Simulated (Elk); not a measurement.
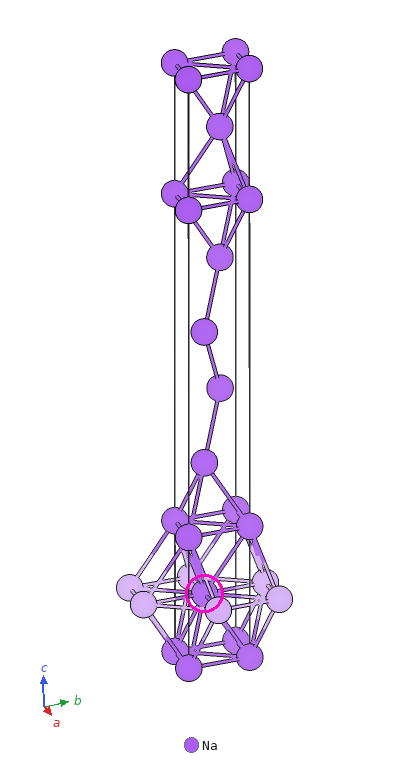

Ball-and-stick drawing of the structure, looking slightly off an axis. One drawn cell (a repeat of the simulation cell) is framed, with atoms on its boundary repeated. The neighbours of the ringed atom that lie outside the box are added in fainter colours.

**What is the number of atoms per cell?**

9 (sodium), counting shared atoms by their share.

**One atom is circled. What is it, and what surrounds it?**

It is a sodium atom, bonded to twelve Na in an anticuboctahedral arrangement.

**Describe the connectivity.**

The bonds build a three-dimensional framework.

**Identify the parent structure behind the distortion.**

Strictly the space group is C2/m (No. 12, within 0.01 Å). It is a distorted form of a rhombohedral (trigonal R) structure, space group R-3m (No. 166) within 0.25 Å: α-samarium (9R) type.

Provenance: a structure listed in the Materials Project. The cell was then strained or its atoms displaced on purpose. Elk was used for an electronic-structure calculation on it.

Timing: the Elk run behind this (3 atoms in its input) took 3.7 min of wall time on one thread of Intel Xeon 6975P-C (Granite Rapids). Command: `OMP_NUM_THREADS=1 elk`. The host was shared with other jobs, which can slow a run.
